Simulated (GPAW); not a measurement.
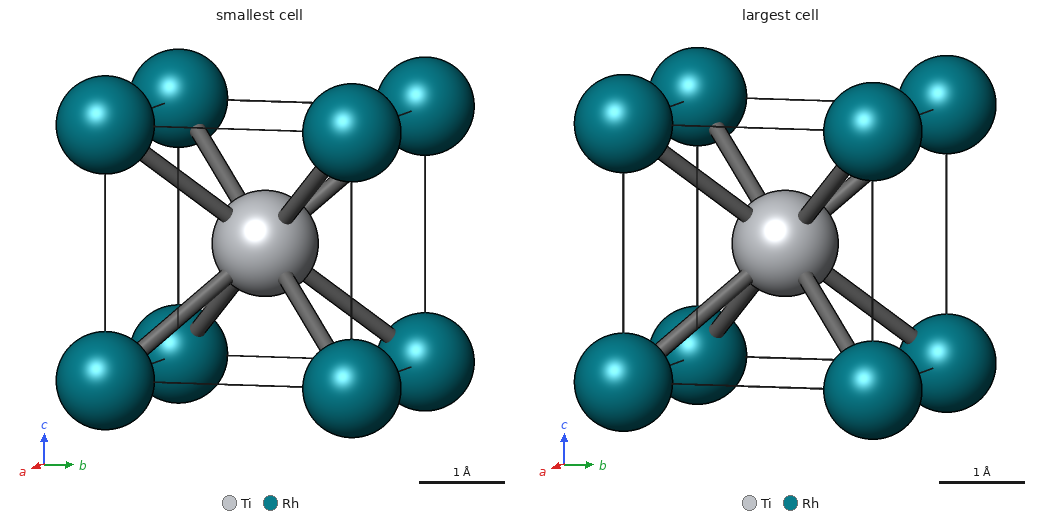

TiRh, caesium chloride (CsCl, B2) type, space group Pm-3m (No. 221), relaxed (cell and atoms, zero pressure) with five choices of dispersion term on top of PBEsol; the smallest and the largest of the relaxed conventional cells are drawn to one scale (sticks follow a distance rule). The start was a structure listed in the Materials Project. It needn't be the stable form of this composition.

Alike in all runs: GPAW 26.7.0; functional PBEsol; potentials PAW data sets generated in the run's folder for this functional; cutoff 600 eV; k mesh 9 × 9 × 9 on the run's cell of 2 atoms; occupations fermi-dirac, width 0.05 eV; no spin polarisation; no spin-orbit coupling. All runs are metallic.

| level | volume (Å³/atom) | a (Å) |
| --- | --- | --- |
| D4 | 14.35 | 3.062 |
| D3(BJ) | 14.07 | 3.042 |
| none | ? | ? |
| D3 | 14.14 | 3.047 |
| D3(BJ)-ATM | 14.20 | 3.051 |

**Fill in the row of none.**

Volume 14.56 Å³/atom; a 3.076 Å. That is the largest volume of all.

**Order the levels by the relaxed volume, smallest first.**

D3(BJ) (14.07 Å³/atom), D3 (14.14 Å³/atom), D3(BJ)-ATM (14.20 Å³/atom), D4 (14.35 Å³/atom), none (14.56 Å³/atom). Rows within a few tenths of a per cent can't be told apart.

Caveat: later steps reuse the first step's grids; pairwise dispersion terms can overbind metals strongly.

Run times: 5 timed runs behind this (inputs of 2 atoms) needed 57 to 63 s of wall time each (median 59 s), on one thread of Intel Xeon Platinum 8375C (Ice Lake). For example: PBEsol+D4 cell relaxation, 57 s; PBEsol cell relaxation, 58 s; PBEsol+D3(BJ) cell relaxation, 59 s; PBEsol+D3 cell relaxation, 63 s. The times give a sense of scale, and aren't a controlled comparison. The hosts were shared with other jobs.
